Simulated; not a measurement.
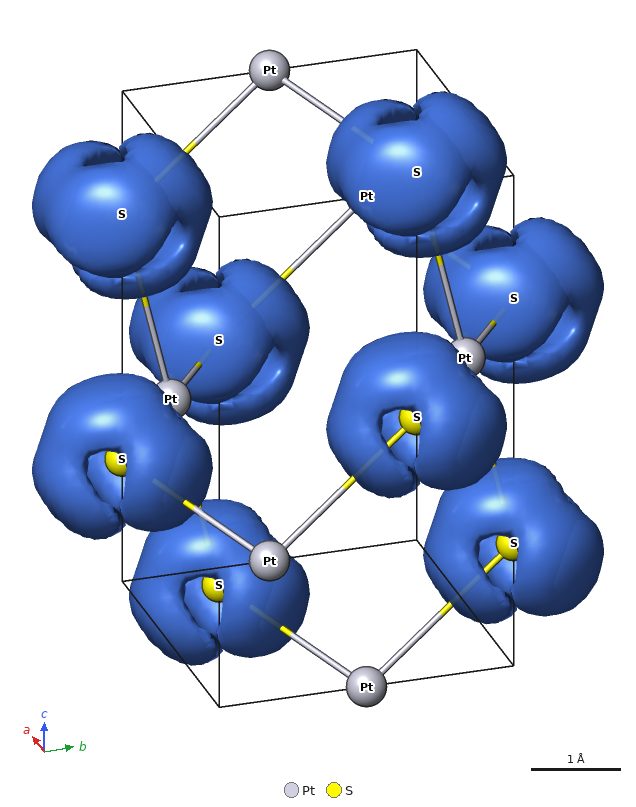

PtS. Isosurface of the ELF at 0.75 (blue), seen at an oblique angle. Core shells and regions of very low density are left out. Sticks mark near contacts.

Space group P4₂/mmc; a structure from a database of computed crystals, not necessarily the ambient phase; computed pressure about 3 GPa in this cell.

Level of theory: Kohn-Sham DFT of a periodic cell, PBE, built-in PAW.

Core electrons are frozen (PAW), and the valence fields are smoothed inside the atomic spheres.

Input

```
crystal:
  lattice:
    - [3.49446173, 0.0, 0.0]
    - [0.0, 3.49446173, 0.0]
    - [0.0, 0.0, 6.11629389]
  atoms:
    - { symbol: Pt, position: [0.0, 0.5, 0.0] }
    - { symbol: Pt, position: [0.5, 0.0, 0.5] }
    - { symbol: S, position: [0.0, 0.0, 0.25] }
    - { symbol: S, position: [0.0, 0.0, 0.75] }
hamiltonian:
  xc: pbe
  pseudopotentials: { kind: paw }
kpoints:
  mp_grid: { grid: [8, 8, 5] }
scf:
  occupations: { method: gaussian, width: 0.011 }
output:
  forces: true
  stress: true
  eigenvalues: true
  write_density: true
  write_potential: true
  elf: true
  volumetric_format: npy
```

Run with:

```sh
dft run input.yaml --threads 2 --pin off --max-ram 5632MiB --backend cpu --events-out ev --progress --plain --runs-dir out
```

Below, planes, directions and counts refer to the conventional cell (a = 3.49 Å, b = 3.49 Å, c = 6.12 Å, α = 90.00°, β = 90.00°, γ = 90.00°).

Question: Where are the electrons localised?

Answer: At this value the surface marks out two regions wrapped around S (the valence shell of each), counted in one cell of 4 atoms. Regions shared between cells count once. Along the contacts the grid gives the following. Pt–S (2.32 Å): the ELF peaks at about 0.90 in the valence shell of S, 0.8 Å from its nucleus, and is about 0.45 at the midpoint.
